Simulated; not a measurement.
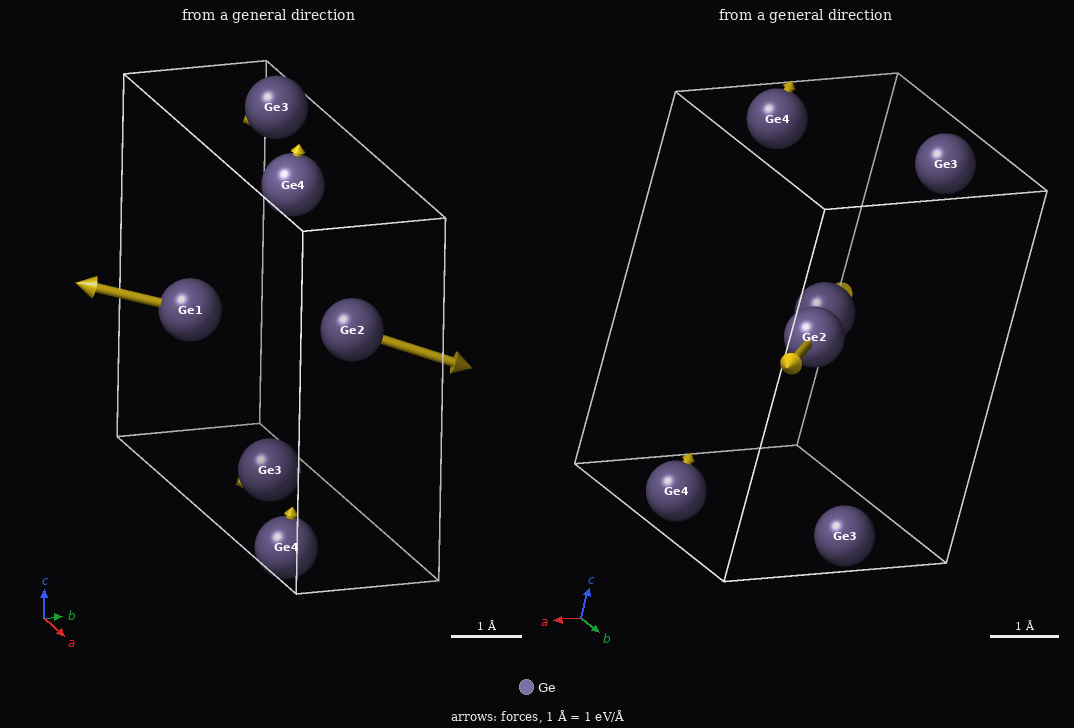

This spheres-only model is shown from two general directions. The edges of the cell (the run's own, in a reduced setting) are marked. The arrows are the computed forces on the atoms.

System: Ge. Theory: DFT PBEsol, scalar-relativistic, plane waves, PAW. Numerical settings: a cutoff energy of 420 eV, k-points about 0.17 Å⁻¹ apart, Gaussian smearing of 0.1 eV, no spin polarisation.

Is the structure at rest?

Answer. No. The atoms still feel forces of up to about 1.4 eV/Å, far above a usual threshold of 0.01 to 0.03 eV/Å.

It goes back to a structure listed in the Materials Project. The cell was then strained or its atoms displaced on purpose. The program was used for an electronic-structure calculation on it.

Time and hardware: the PBEsol single point behind this (4 atoms in its input) needed 1.9 min on one thread (processor not recorded). The program was a development build.
